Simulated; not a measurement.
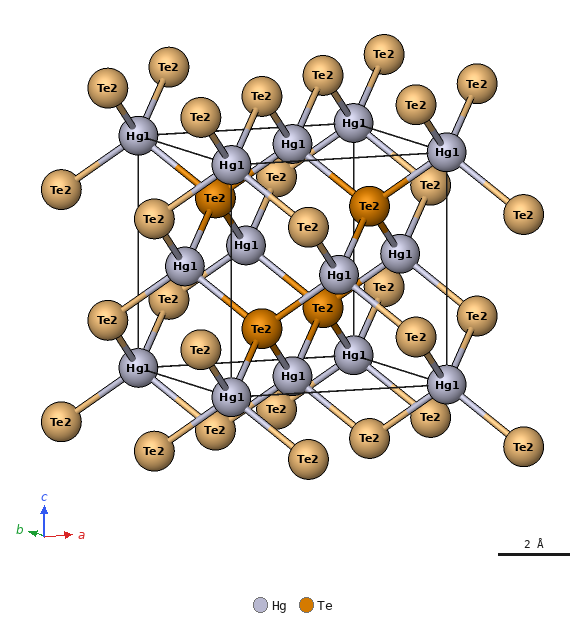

Figure 1. The structure (ball-and-stick view of the cell 4 times as large as that of the calculation, set on its symmetry axes, seen slightly off an axis; neighbours outside the cell are drawn fainter; atoms are numbered from 1 in the order of the input). An atom can appear more than once, as a periodic image.

**Single-point calculation of HgTe**

- system: HgTe (F-43m, 2 atoms in the cell)
- method: DFT PBE, scalar-relativistic, plane waves, PAW, no spin polarisation

The structure derives from an entry of the Crystallography Open Database. Figures and captions count atoms from 1; the log counts them from 0 in places.

### Output
```
Engine: dft, x86_64-unknown-linux-gnu
Pseudopotentials: kind: paw
Pseudopotential: Hg, paw, valence charge 20, recommended cutoff 420 eV (normal), Hg.paw
Pseudopotential: Te, paw, valence charge 16, recommended cutoff 420 eV (normal), Te.paw
Functional definition: PBE
  parameter kappa = 0.804
  parameter beta = 0.06672455060314922
  exchange = pbe_x(kappa = kappa, mu = beta*pi^2/3)
  correlation = pbe_c(beta = beta)
Crystal: 2 atoms, lattice volume = 73.507 Å³
Basis set: ecut = 420 eV, 1459 PW (Γ), exchange–correlation on 64×64×64 points (8 copies of the dense FFT grid, shifted against one another)
Bands: 22, of which v1, the nominal top of the filled ones, is band 18 counted from 1 (17 counted from 0)
Symmetry: 24 space group operations
Space group: F-43m (ITA 216), of the structure as read, at distance tolerance 4.2e-5 Å
k-points: 145 of 4096 (time reversal used)
Non-local potential: Hg, projectors of the file, l = 0: 3, l = 1: 2, l = 2: 2, l = 3: 1
Non-local potential: Te, projectors of the file, l = 0: 2, l = 1: 2, l = 2: 2, l = 3: 2
PAW form: soft (Blöchl's): semilocal exchange-correlation on the pseudo side does not see the compensation charge
PAW one-centre angular grid: Hg, 590 points (default); XC on 64 Gauss nodes
PAW one-centre angular grid: Te, 590 points (default); XC on 64 Gauss nodes
Initial density: superposition of atomic densities (neutral atoms: chi_scale 0, normalization atom), corrected by the library's trained network
Initial wavefunctions: pseudopotential atomic-orbital guess
Functional: x = pbe(κ = 0.804, μ = 0.2195149727645171), c = pbe(β = 0.06672455060314922)
SCF iter   1: F=—  HF=-20793.749688 eV  |F-HF|=—  |Δ(HF+E_count)|=         —  Δρ=1.22e-3  dr2=2.54e-3  ethr=1.77e-3  ⟨swp⟩=5.8  Hψ=14720  notcnv=0
preconditioner: auto → none  [insulator: Δε(μ)=0.233 eV  Ē_g=10.228 eV  σ=0.150 eV  W_gap=0.72  n_scr=14 (ndim 8)  ℏωp=18.4 eV  f_vac=0.205  D(μ)=0.03/eV (n_scr^D=0)  ε∞_Penn≈4.2]
SCF iter   2: F=—  HF=-20793.749675 eV  |F-HF|=—  |Δ(HF+E_count)|=   1.33e-5  Δρ=5.59e-4  dr2=2.76e-4  ethr=7.07e-6  ⟨swp⟩=2.4  Hψ=5981  notcnv=0
SCF iter   3: F=—  HF=-20793.749774 eV  |F-HF|=—  |Δ(HF+E_count)|=   9.95e-5  Δρ=2.10e-4  dr2=3.08e-5  ethr=7.66e-7  ⟨swp⟩=2.0  Hψ=4352  notcnv=0
SCF iter   4: F=—  HF=-20793.749866 eV  |F-HF|=—  |Δ(HF+E_count)|=   9.20e-5  Δρ=7.93e-5  dr2=4.86e-6  ethr=8.55e-8  ⟨swp⟩=2.0  Hψ=4473  notcnv=0
SCF iter   5: F=—  HF=-20793.749890 eV  |F-HF|=—  |Δ(HF+E_count)|=   2.42e-5  Δρ=1.56e-5  dr2=1.59e-7  ethr=1.35e-8  ⟨swp⟩=2.0  Hψ=4502  notcnv=0
SCF iter   6: F=-20793.749892 eV  HF=-20793.749892 eV  |F-HF|=2.71e-8  |Δ(HF+E_count)|=   1.49e-6  Δρ=2.30e-6  dr2=4.75e-9  ethr=2.78e-10  ⟨swp⟩=12.3  Hψ=24255  notcnv=0
SCF 1 converged in 6 iterations: F = -20793.749892 eV  dr2 = 4.75e-9
  greatest PAW one-centre occupation: 1.000 electrons in one spin orbital (limit 2), on the Hg atom at site 0 (counted from 0), in its partial waves of l = 0
```

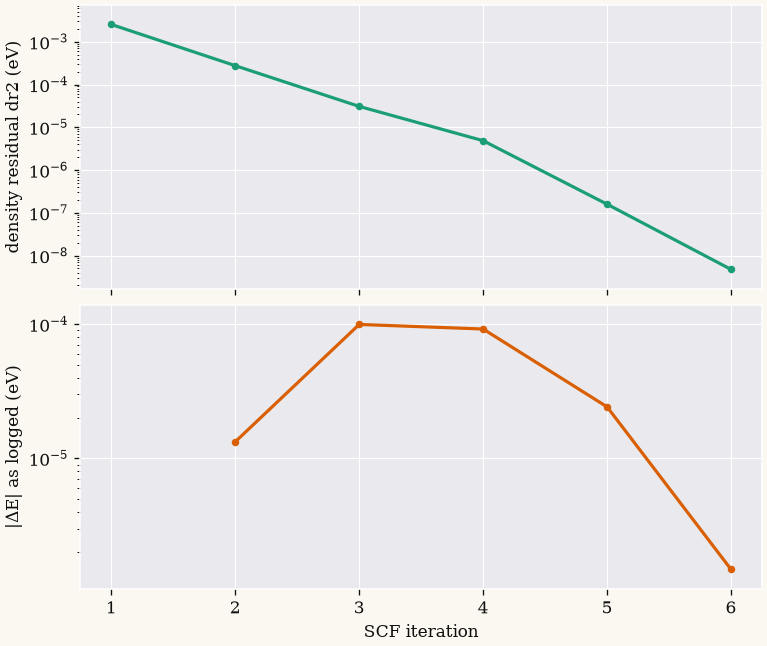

Figure 2. Convergence of the self-consistent field: density residual dr2 and size of the energy change against the SCF iteration. The residual falls at every step.

```
SCF converged after 6 iterations
Free energy (F): -20793.749892 eV
Harris-Foulkes:  -20793.749892 eV  (|F-HF|=2.71e-8)
Internal energy: -20793.749534 eV  (E = F + TS)
E sigma→0 (E₀):  -20793.749713 eV
Entropy (-TS):   -0.000358 eV (-0.179 meV/atom)
Fermi energy:    7.551845 eV
--- Per-component energies (eV) ---
  E_band       = -806.841397
  E_kinetic    = 782.768839
  E_local      = -4986.322082  (includes V_loc(G=0)·N_el)
  E_nonlocal   = -237.681974
  E_hartree    = 2410.348300
  E_xc         = -343.868872
  E_vxc        = -365.274164  (∫ρ·V_xc dr)
  E_paw        = -14606.745316  (= ΣΔE_a)
  E_vpaw       = -821.031827  (= ΣTr[D̂ρ^β])
  E_aug_tail   = 0.000735  (compensation charges beyond the density's cutoff)
  E_ewald      = -3812.249165
  E_smearing   = -0.000358  (= −TS)
  E_closure    = 0.000000  (closes the sum)
  Σ components = -20793.749892   (vs F -20793.749892, Δ=0.00e0)
--- Forces (eV/Å), atoms counted from 1 ---
  atom   1  Hg    -0.00000000    -0.00000000     0.00000000
  atom   2  Te     0.00000000     0.00000000     0.00000000
  max |Σ_I F_I| component: 9.25e-17 eV/Å
--- Stress (GPa, compression-positive) ---
        0.016208       0.000000      -0.000000
        0.000000       0.016208       0.000000
       -0.000000       0.000000       0.016208
  P = ⅓ Tr σ = 0.0162 GPa (0.162 kbar)
--- Band table (eV; the first three rows and the last of 145) ---
  k-point 0: bands = ["-107.1410", "-55.5971", "-55.5971", "-55.5971", "-29.0693", "-29.0693", "-29.0693", "-29.0643", "-29.0643", "-3.9922", "0.5325", "0.5325", "0.5325", "0.9656", "0.9656", "6.5103", "7.4233", "7.4233", "7.4233", "11.8103", "11.8103", "11.8103"]
  k-point 1: bands = ["-107.1410", "-55.5971", "-55.5971", "-55.5971", "-29.0693", "-29.0693", "-29.0693", "-29.0643", "-29.0643", "-3.9756", "0.5372", "0.5372", "0.5395", "0.9652", "0.9652", "6.1858", "7.3849", "7.3849", "7.6602", "11.7388", "11.8657", "11.8657"]
  k-point 2: bands = ["-107.1410", "-55.5971", "-55.5971", "-55.5971", "-29.0693", "-29.0693", "-29.0693", "-29.0643", "-29.0643", "-3.9279", "0.5501", "0.5501", "0.5629", "0.9642", "0.9642", "5.5826", "7.2797", "7.2797", "7.9901", "11.6895", "12.0133", "12.0133"]
  k-point 144: bands = ["-107.1410", "-55.5972", "-55.5972", "-55.5972", "-29.0695", "-29.0693", "-29.0690", "-29.0643", "-29.0641", "-3.3577", "0.7243", "0.7511", "0.9245", "0.9446", "1.4526", "2.4016", "5.1851", "5.2295", "10.3228", "12.1183", "12.6819", "13.7114"]
```

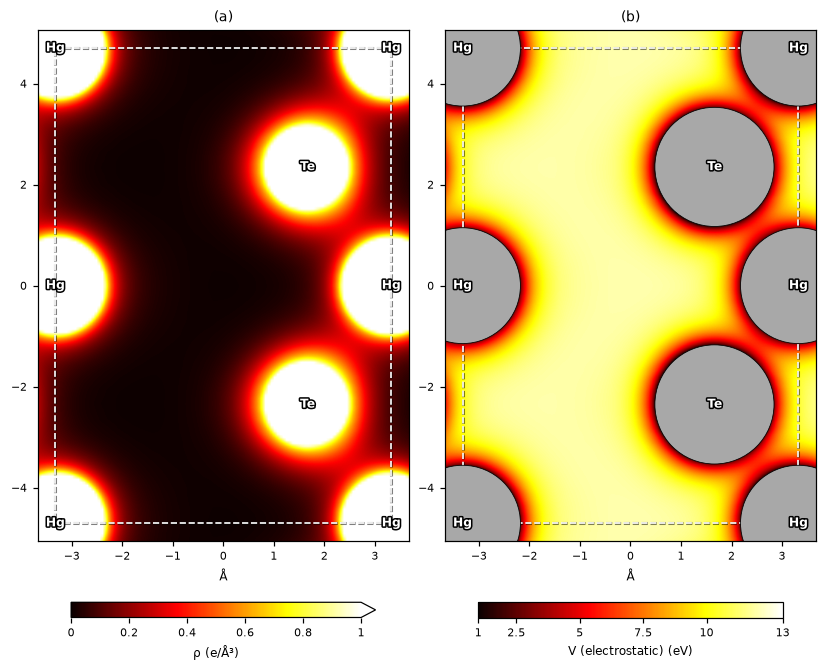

Figure 3. (a) valence electron density; (b) electrostatic potential energy of an electron on the (101) plane of the conventional cell. Grey discs, where drawn, cover atomic cores. The section cuts through Hg and Te sites. Hg–Te (2.88 Å): the density is about 0.34 e/Å³ at the midpoint. Away from the nuclei the density in this plane falls to 0.005 e/Å³ at its lowest. Outside the cores the potential energy rises away from the atoms and is highest about 2.9 Å from the nearest atoms; outside the discs it spans about 10 eV, and its zero is arbitrary. The plotted fields are those of the smooth pseudo-waves, so they aren't physical inside the PAW spheres.

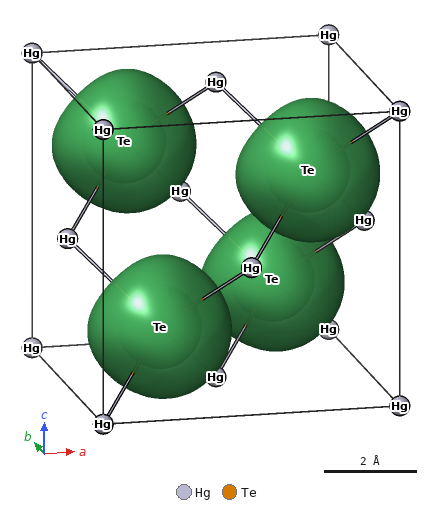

Figure 4. Isosurface of the electron localisation function at 0.5 (green), seen slightly off an axis. Core shells and regions of very low density are left out. Sticks mark near contacts. The outline is the cell set on symmetry axes. Values along some short contacts: Hg–Te (2.88 Å): the ELF peaks at about 0.60 in the valence shell of Te, 1.2 Å from its nucleus, and drops to about 0.25 between the two atoms.

The run was set up as follows.

### Input
```yaml
crystal:
  lattice:
    - [0.0, 3.3247980766, 3.3247980766]
    - [3.3247980766, 0.0, 3.3247980766]
    - [3.3247980766, 3.3247980766, 0.0]
  atoms:
    - { symbol: Hg, position: [0.0, 0.0, 0.0] }
    - { symbol: Te, position: [0.75, 0.75, 0.75] }
basis:
  ecutwfc: 420
kpoints:
  mp_grid: { grid: [16, 16, 16] }
hamiltonian:
  xc: pbe
scf:
  occupations: { method: gaussian, width: 0.15 }
output:
  forces: true
  stress: true
  eigenvalues: true
  write_density: true
  write_potential: true
  elf: true
  volumetric_format: npy
```

Launch command:
```bash
dft run input.yaml --threads 2 --pin off --max-ram 5120MiB --backend cpu --events-out ev --progress --plain --runs-dir out
```

### Key numbers

| quantity | value |
| --- | --- |
| outcome | converged |
| space group (tolerance 0.01 Å) | F-43m (216) |
| electrons treated | 36 |
| free energy | −20793.7499 eV |
| Fermi energy | 7.552 eV |
| gap on the k-point mesh | none (metallic) |
| pressure | 0.02 GPa |
| largest force (length of the vector) | under 0.001 eV/Å |
| hardware | 2 threads of AMD EPYC (Zen 5), 16 GiB of memory available, shared host |
| wall time | 3.9 s (CPU time 7.6 s) |
| peak memory | 0.59 GiB |

### Notes

Spin–orbit coupling is left out, which matters for Hg.
